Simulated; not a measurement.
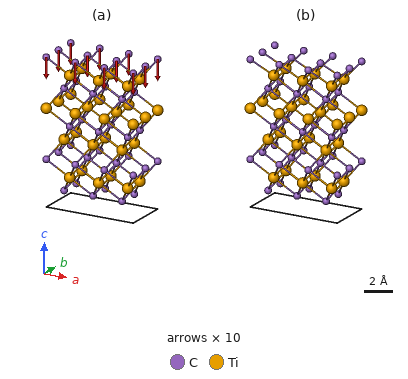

The structure of a slab of composition Ti4C5 (cut from the Fm-3m phase) before (left) and after (right) a constrained relaxation, at one scale. The red arrows give the displacements, 10 times their true length.

A ball-and-stick model of the 3 × 2 repeat of the cell, outlined in the plane, without the vacuum, seen slightly off an axis.

Case: clean slab, lower half held. The slab is the (1 1 1) face of TiC. 4 atoms are held fixed.

Level of theory: DFT r2SCAN, scalar-relativistic, plane waves, PAW.

The input:
```yaml
crystal:
  lattice:
    - [3.060358149, 0.0, 0.0]
    - [-1.5301790745, 2.6503479017, 0.0]
    - [0.0, 0.0, 26.9950878602]
  atoms:
    - { symbol: C, position: [0.3333333333, 0.6666666667, 0.3148720998] }
    - { symbol: Ti, position: [0.6666666667, 0.3333333333, 0.3611540749] }
    - { symbol: C, position: [0.0, 0.0, 0.4074360499] }
    - { symbol: Ti, position: [0.3333333333, 0.6666666667, 0.453718025] }
    - { symbol: C, position: [0.6666666667, 0.3333333333, 0.5] }
    - { symbol: Ti, position: [0.0, 0.0, 0.546281975] }
    - { symbol: C, position: [0.3333333333, 0.6666666667, 0.5925639501] }
    - { symbol: Ti, position: [0.6666666667, 0.3333333333, 0.6388459251] }
    - { symbol: C, position: [0.0, 0.0, 0.6851279002] }
basis:
  ecutwfc: 500
kpoints:
  mp_grid: { grid: [12, 12, 1] }
hamiltonian:
  xc: r2scan
scf:
  occupations: { method: gaussian, width: 0.1 }
output:
  forces: true
  eigenvalues: true
  write_density: true
  write_potential: true
  elf: true
  volumetric_format: npy
relax:
  adjacent_minimum: "off"
  f_tol: 0.03
  max_steps: 70
  constraints: [{ sites: [0, 1, 2, 3] }]
efield:
  axis: 3
  dipole_correction: true
  ramp_width: 0.04
```

Run as
```bash
dft run input.yaml --threads 2 --pin off --max-ram 5120MiB --backend cpu --events-out ev --progress --plain --runs-dir out
```

**Summarise the run.**

Over 4 geometry steps the energy falls by 93.3 meV per cell of the calculation. The largest force component left free by the constraints goes from 1.1 to 0.0085 eV/Å. C9 moves most: 0.16 Å along the normal (−c). Ti stays in place. The lattice vectors keep their values. Near-neighbour distances that change, for instance: Ti8–C9 2.164 → 2.073 Å, C7–Ti8 2.164 → 2.173 Å, Ti6–Ti8 3.060 → 3.066 Å. Among the angles between lasting bonds that change: C9–Ti8–C9 90.0° → 95.2°, Ti8–C9–Ti8 90.0° → 95.2°, C7–Ti8–C9 180.0° → 175.9°.

A run of the r2SCAN relaxation behind this (9 atoms in its input) took 1.9 min of wall time on 2 threads of Arm Neoverse V1, with a peak memory of 0.94 GiB. The host was shared, so the time is rough. The program was a development build.
